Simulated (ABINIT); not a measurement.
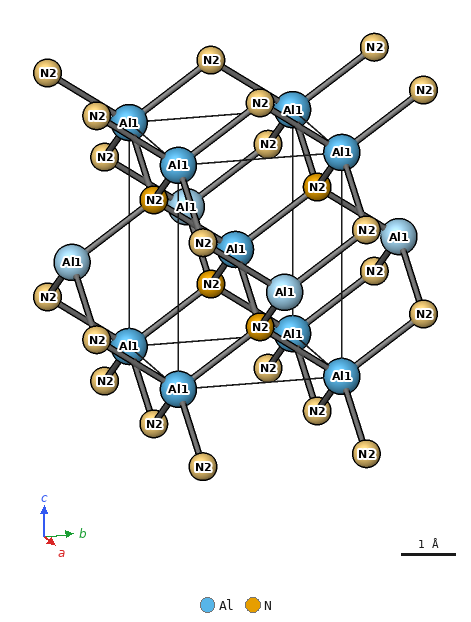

**Figure 1.** The structure (ball-and-stick view of the cell 2 times as large as that of the calculation, set on its symmetry axes, seen slightly off an axis; neighbours outside the cell are drawn fainter; atoms are numbered from 1 in the order of the input). An atom can appear more than once, as a periodic image. Near neighbours in the periodic cell (some may lie outside the picture): Al has 4 N at 1.94 Å; N has 4 Al at 1.94 Å.

## Single-point calculation of AlN

The run: single-point calculation of AlN (2 atoms in the cell). Method and program: Kohn-Sham DFT of a periodic cell, PBE, JTH PAW PBE v2.0, no spin polarisation (ABINIT 10.8.3).

The structure derives from a Materials Project entry. The geometry was changed: biaxial strain of 4 %.

**What the program printed**
```
.Version 10.8.3 of ABINIT
 Symmetries : space group I-4 m 2 (#119); Bravais tI (body-center tetrag.)
================================================================================
 Values of the parameters that define the memory need of the present run
     intxc =       0    ionmov =       0      iscf =      17    lmnmax =       8
     lnmax =       4     mgfft =      30  mpssoang =       2    mqgrid =    3001
     natom =       2  nloc_mem =       2    nspden =       1   nspinor =       1
    nsppol =       1      nsym =       8    n1xccc =       1    ntypat =       2
    occopt =       3   xclevel =       2
       mpw =         980          nfft =       27000          nkpt =         102
 PAW method is used; the additional fine FFT grid is defined by:
   mgfftf=        40    nfftf =     64000
================================================================================
================================================================================

--------------------------------------------------------------------------------
------------- Echo of variables that govern the present computation ------------
--------------------------------------------------------------------------------
 -outvars: echo values of preprocessed input variables --------
            acell      1.0000000000E+00  1.0000000000E+00  1.0000000000E+00 Bohr
              amu      2.69815390E+01  1.40067400E+01
          chkprim           0
      chksymtnons           0
             ecut      2.60000000E+01 Hartree
           enunit           1
                       outvar_i_n : Printing only first  50 k-points.
              ixc          11
                       outvar_i_n : Printing only first  50 k-points.
         kptrlatt       10    0    0      0   10    0      0    0   10
          kptrlen      5.95454882E+01
            natom           2
            nband           8
            ngfft          30      30      30
          ngfftdg          40      40      40
             nkpt         102
            nstep         100
             nsym           8
           ntypat           2
                       prtocc : prtvol=0, do not print more k-points.
           occopt           3
        pawecutdg      4.80000000E+01 Hartree
         pawxcdev           0
           prtden           0
        prtebands           0
           prteig           0
            prtwf           0
            rprim      0.0000000000E+00  4.2922356730E+00  4.1271496856E+00
                       4.2922356730E+00  0.0000000000E+00  4.1271496856E+00
                       4.2922356730E+00  4.2922356730E+00  0.0000000000E+00
          spgroup         119
           tolsym      1.00000000E-06
           tolvrs      1.00000000E-09
           tsmear      1.83746611E-03 Hartree
            typat      1  2
           useylm           1
                       outvars : Printing only first  50 k-points.
           xangst      0.0000000000E+00  0.0000000000E+00  0.0000000000E+00
                       1.1356766502E+00  1.1356766502E+00  1.0919967791E+00
            xcart      0.0000000000E+00  0.0000000000E+00  0.0000000000E+00
                       2.1461178365E+00  2.1461178365E+00  2.0635748428E+00
             xred      0.0000000000E+00  0.0000000000E+00  0.0000000000E+00
                       2.5000000000E-01  2.5000000000E-01  2.5000000000E-01
            znucl       13.00000    7.00000

================================================================================

 chkinp: Checking input parameters for consistency.

================================================================================
== DATASET  1 ==================================================================

--- !DatasetInfo
iteration_state: {dtset: 1, }
dimensions: {natom: 2, nkpt: 102, mband: 8, nsppol: 1, nspinor: 1, nspden: 1, mpw: 980, }
cutoff_energies: {ecut:  26.0, pawecutdg:  48.0, }
electrons: {nelect:   8.00000000E+00, charge:   0.00000000E+00, occopt:   3.00000000E+00, tsmear:   1.83746611E-03, }
meta: {optdriver: 0, ionmov: 0, optcell: 0, iscf: 17, paral_kgb: 0, }
...

 Exchange-correlation functional for the present dataset will be:
  GGA: Perdew-Burke-Ernzerhof functional - ixc=11
  J.P.Perdew, K.Burke, M.Ernzerhof, PRL 77, 3865 (1996)

 Real(R)+Recip(G) space primitive vectors, cartesian coordinates (Bohr,Bohr^-1):
 R(1)=  0.0000000  4.2922357  4.1271497  G(1)= -0.1164894  0.1164894  0.1211490
 R(2)=  4.2922357  0.0000000  4.1271497  G(2)=  0.1164894 -0.1164894  0.1211490
 R(3)=  4.2922357  4.2922357  0.0000000  G(3)=  0.1164894  0.1164894 -0.1211490
 Unit cell volume ucvol=  1.5207133E+02 bohr^3
 Angles (23,13,12)=  5.93557549E+01  5.93557549E+01  6.12884902E+01 degrees

 Coarse grid specifications (used for wave-functions):

 getcut: wavevector=  0.0000  0.0000  0.0000  ngfft=  30  30  30
         ecut(hartree)=     26.000   => boxcut(ratio)=   2.15572

 Fine grid specifications (used for densities):

 getcut: wavevector=  0.0000  0.0000  0.0000  ngfft=  40  40  40
         ecut(hartree)=     48.000   => boxcut(ratio)=   2.11288

--- Pseudopotential description ------------------------------------------------
- pspini: atom type   1  psp file is ./Al.GGA_PBE-JTH.xml
 Pseudopotential format is: paw10
 basis_size (lnmax)=  4 (lmn_size=  8), orbitals=   0   0   1   1
 Spheres core radius: rc_sph= 1.90363307
 Shapefunction is SIN type: shapef(r)=[sin(pi*r/rshp)/(pi*r/rshp)]**2
 Radius for shape functions =  1.60786206
 Compensation charge density is not taken into account in XC energy/potential

- pspini: atom type   2  psp file is ./N.GGA_PBE-JTH.xml
 Pseudopotential format is: paw10
 basis_size (lnmax)=  4 (lmn_size=  8), orbitals=   0   0   1   1
 Spheres core radius: rc_sph= 1.20497474
 Shapefunction is SIN type: shapef(r)=[sin(pi*r/rshp)/(pi*r/rshp)]**2
 Radius for shape functions =  1.00243812
 Compensation charge density is not taken into account in XC energy/potential

  -4.47066277E+00                                ecore*ucvol(ha*bohr**3)
--------------------------------------------------------------------------------

================================================================================

--- !BeginCycle
iteration_state: {dtset: 1, }
solver: {iscf: 17, nstep: 100, nline: 4, wfoptalg: 10, }
tolerances: {tolvrs: 1.00E-09, }
...

     iter   Etot(hartree)      deltaE(h)  residm     nres2
 ETOT  1  -12.297161682974    -1.230E+01 1.221E-01 3.754E+01
 ETOT  2  -12.242728999267     5.443E-02 5.261E-02 1.119E+01
 ETOT  3  -12.232440277396     1.029E-02 1.796E-03 1.034E+00
 ETOT  4  -12.232635739086    -1.955E-04 2.220E-03 5.803E-02
 ETOT  5  -12.232594456661     4.128E-05 2.777E-04 5.325E-03
 ETOT  6  -12.232600517056    -6.060E-06 4.930E-04 9.413E-04
 ETOT  7  -12.232599757330     7.597E-07 1.268E-04 2.723E-05
 ETOT  8  -12.232599767654    -1.032E-08 1.385E-04 2.954E-06
 ETOT  9  -12.232599765252     2.401E-09 4.996E-05 3.263E-08
 ETOT 10  -12.232599765298    -4.600E-11 5.389E-05 6.338E-09
 ETOT 11  -12.232599765292     6.715E-12 1.836E-05 2.150E-11

 At SCF step   11       nres2   =  2.15E-11 < tolvrs=  1.00E-09 =>converged.

 Cartesian components of stress tensor (hartree/bohr^3)
  sigma(1 1)=  3.68213139E-04  sigma(3 2)=  0.00000000E+00
  sigma(2 2)=  3.68213139E-04  sigma(3 1)=  0.00000000E+00
  sigma(3 3)=  2.05878983E-04  sigma(2 1)=  0.00000000E+00

--- !ResultsGS
iteration_state: {dtset: 1, }
comment   : Summary of ground state results
lattice_vectors:
- [  0.0000000,   4.2922357,   4.1271497, ]
- [  4.2922357,   0.0000000,   4.1271497, ]
- [  4.2922357,   4.2922357,   0.0000000, ]
lattice_lengths: [   5.95455,    5.95455,    6.07014, ]
lattice_angles: [ 59.356,  59.356,  61.288, ] # degrees, (23, 13, 12)
lattice_volume:   1.5207133E+02
convergence: {deltae:  6.715E-12, res2:  2.150E-11, residm:  1.836E-05, diffor: null, }
etotal    :  -1.22325998E+01
entropy   :   0.00000000E+00
fermie    :   2.86397182E-01
cartesian_stress_tensor: # hartree/bohr^3
- [  3.68213139E-04,   0.00000000E+00,   0.00000000E+00, ]
- [  0.00000000E+00,   3.68213139E-04,   0.00000000E+00, ]
- [  0.00000000E+00,   0.00000000E+00,   2.05878983E-04, ]
pressure_GPa:  -9.2412E+00
xred      :
- [  0.0000E+00,   0.0000E+00,   0.0000E+00, Al]
- [  2.5000E-01,   2.5000E-01,   2.5000E-01,  N]
cartesian_forces: # hartree/bohr
- [  1.36738185E-28,  -1.39678791E-28,   4.12861099E-29, ]
- [ -1.36738185E-28,   1.39678791E-28,  -4.12861099E-29, ]
force_length_stats: {min:   1.99779975E-28, max:   1.99779975E-28, mean:   1.99779975E-28, }
...

 Integrated electronic density in atomic spheres:
 ------------------------------------------------
 Atom  Sphere_radius  Integrated_density
    1        1.90363          0.83799728
    2        1.20497          2.59055992

================================================================================

 ----iterations are completed or convergence reached----

 Mean square residual over all n,k,spin=   53.236E-09; max=  18.357E-06
 reduced coordinates (array xred) for    2 atoms
       0.000000000000      0.000000000000      0.000000000000
       0.250000000000      0.250000000000      0.250000000000
 rms dE/dt=  7.0116E-28; max dE/dt=  1.5146E-27; dE/dt below (all hartree)
    1       0.000000000000      0.000000000000      0.000000000000
    2      -0.000000000000      0.000000000000      0.000000000000

 cartesian coordinates (angstrom) at end:
    1      0.00000000000000     0.00000000000000     0.00000000000000
    2      1.13567665021779     1.13567665021779     1.09199677906168

 cartesian forces (hartree/bohr) at end:
    1      0.00000000000000    -0.00000000000000     0.00000000000000
    2     -0.00000000000000     0.00000000000000    -0.00000000000000
 frms,max,avg= 1.1534302E-28 1.3967879E-28   0.000E+00  0.000E+00  0.000E+00 h/b

 cartesian forces (eV/Angstrom) at end:
    1      0.00000000000000    -0.00000000000000     0.00000000000000
    2     -0.00000000000000     0.00000000000000    -0.00000000000000
 frms,max,avg= 5.9311767E-27 7.1825722E-27   0.000E+00  0.000E+00  0.000E+00 e/A
 length scales=  1.000000000000  1.000000000000  1.000000000000 bohr
              =  0.529177210544  0.529177210544  0.529177210544 angstroms
 Fermi (or HOMO) energy (eV) =   7.79326   Average Vxc (eV)= -10.37878
 Eigenvalues (   eV  ) for nkpt= 102  k points:
 kpt#   1, nband=  8, wtk=  0.00100, kpt=  0.0000  0.0000  0.0000 (reduced coord)
  -8.26970    6.23474    6.23474    6.38303    9.77944   18.03308   18.08684   18.08684
 prteigrs : prtvol=0 or 1, do not print more k-points.

--- !EnergyTerms
iteration_state     : {dtset: 1, }
comment             : Components of total free energy in Hartree
kinetic             :  6.87387795505674E+00
hartree             :  2.91462044979007E+00
xc                  : -3.82715409533506E+00
Ewald energy        : -1.06208910513869E+01
psp_core            : -2.93984596847000E-02
local_psp           : -9.34436397367866E+00
PAW spherical_terms :  1.80070780970098E+00
internal            : -1.22326013655376E+01
'-kT*entropy'       :  5.67050534322767E-16
total_energy        : -1.22326013655376E+01
total_energy_eV     : -3.32866040550758E+02
...

--- !EnergyTermsDC
iteration_state     : {dtset: 1, }
comment             : '"Double-counting" decomposition of free energy'
band_energy         :  4.00366186562609E-01
Ewald energy        : -1.06208910513869E+01
psp_core            : -2.93984596847000E-02
xc_dc               : -2.38045665154338E+00
PAW spherical_terms :  3.97780210760733E-01
internal            : -1.22325997652917E+01
'-kT*entropy'       :  5.67050534322767E-16
total_energy_dc     : -1.22325997652917E+01
total_energy_dc_eV  : -3.32865997005848E+02
...

--- !EnergyTermsWithPAWCore
iteration_state     : {dtset: 1, }
comment             : 'Components of total free energy, including PAW core contributions'
Total energy        : -2.97680778884854E+02
Total energy DC     : -2.97680777284608E+02
Total energy (eV)   : -8.10030665224023E+03
Total energy DC (eV): -8.10030660869532E+03
...

 Cartesian components of stress tensor (hartree/bohr^3)
  sigma(1 1)=  3.68213139E-04  sigma(3 2)=  0.00000000E+00
  sigma(2 2)=  3.68213139E-04  sigma(3 1)=  0.00000000E+00
  sigma(3 3)=  2.05878983E-04  sigma(2 1)=  0.00000000E+00

-Cartesian components of stress tensor (GPa)         [Pressure= -9.2412E+00 GPa]
- sigma(1 1)=  1.08332046E+01  sigma(3 2)=  0.00000000E+00
- sigma(2 2)=  1.08332046E+01  sigma(3 1)=  0.00000000E+00
- sigma(3 3)=  6.05716881E+00  sigma(2 1)=  0.00000000E+00

== END DATASET(S) ==============================================================
================================================================================

 -outvars: echo values of variables after computation  --------
            acell      1.0000000000E+00  1.0000000000E+00  1.0000000000E+00 Bohr
           etotal     -1.2232599765E+01
            fcart      1.3673818453E-28 -1.3967879065E-28  4.1286109908E-29
                      -1.3673818453E-28  1.3967879065E-28 -4.1286109908E-29
            rprim      0.0000000000E+00  4.2922356730E+00  4.1271496856E+00
                       4.2922356730E+00  0.0000000000E+00  4.1271496856E+00
                       4.2922356730E+00  4.2922356730E+00  0.0000000000E+00
           strten      3.6821313883E-04  3.6821313883E-04  2.0587898332E-04
                       0.0000000000E+00  0.0000000000E+00  0.0000000000E+00
           xangst      0.0000000000E+00  0.0000000000E+00  0.0000000000E+00
                       1.1356766502E+00  1.1356766502E+00  1.0919967791E+00
             xred      0.0000000000E+00  0.0000000000E+00  0.0000000000E+00
                       2.5000000000E-01  2.5000000000E-01  2.5000000000E-01
 Calculation completed.
```

The run was set up as follows.

**Input**
```
# Pseudopotentials
pp_dirpath "./"
pseudos "Al.GGA_PBE-JTH.xml, N.GGA_PBE-JTH.xml"

# Structure
acell 3*1.0
rprim
     0.0000000000     4.2922356730     4.1271496856
     4.2922356730     0.0000000000     4.1271496856
     4.2922356730     4.2922356730     0.0000000000
ntypat 2
znucl 13 7
natom 2
typat 1 2
xred
     0.0000000000     0.0000000000     0.0000000000
     0.2500000000     0.2500000000     0.2500000000
chkprim 0
chksymtnons 0
tolsym 1.0e-6

# Plane-wave basis
ecut 707.496042 eV
pawecutdg 48.0
pawxcdev 0

# k points
kptopt 1
ngkpt 10 10 10
nshiftk 1
shiftk 0.0 0.0 0.0

# Exchange and correlation
ixc 11

# Bands and occupations
nband 8
occopt 3
tsmear 0.05 eV

# SCF cycle
nstep 100
tolvrs 1.0e-9

# Output
iomode 3
prtwf 0
prtden 0
prteig 0
prtebands 0
enunit 1
```

Launched with:
```bash
abinit run.abi > log 2>&1
```

**Results in brief**

| quantity | value |
| --- | --- |
| outcome | converged |
| space group (tolerance 0.01 Å) | I-4m2 (119) |
| electrons treated | 8 |
| free energy | −332.8660 eV |
| Fermi energy | 7.793 eV |
| gap on the k-point mesh | 3.06 eV |
| pressure | −9.24 GPa |
| largest force (length of the vector) | under 0.001 eV/Å |
| hardware | 1 thread of Arm Neoverse V2, 24 GiB of memory available, shared host |
| wall time | 21 s |
| peak memory | 0.11 GiB |

**Remarks**

The cell is under a tension of 9.2 GPa at this level, so it is not at its volume of zero pressure.
